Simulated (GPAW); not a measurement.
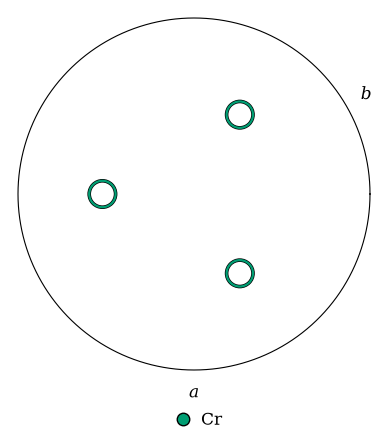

Directions from one selenium atom at (1/3, 2/3, 0.247) to its bonded neighbours, in stereographic projection down c (filled: above the plane of the page or in it, open: below). Crystal: CrSe₂, a cell listed in the Materials Project, as set up for an electronic-structure calculation. All values are computed from the atomic coordinates in the standard setting (tolerance 0.002 Å).

Neighbours are counted up to 3.16 Å for Cr.

```yaml
crystal:
  lattice:
    - [3.52807, 0.00000, 0.00000]
    - [-1.76403, 3.05539, 0.00000]
    - [0.00000, 0.00000, 5.77303]
  atoms:
    - { symbol: Se, position: [0.33333, 0.66667, 0.24715] }
    - { symbol: Se, position: [0.66667, 0.33333, 0.75285] }
    - { symbol: Cr, position: [0.00000, 0.00000, 0.00000] }
```

How many neighbours are there, and at what angles?

3: 3 Cr at 2.49 Å. Angles between bonds: 90° (3×).

What is the site's symmetry in the crystal?

Point group 3m (C3v), order 6: one threefold axis, three mirror planes. In P-3m1, No. 164 this is Wyckoff position 2d.

The PBE single point behind this (3 atoms in its input) took 68 s (wall time) on one thread of Arm Neoverse V2. The host was shared with other jobs, which can slow a run.
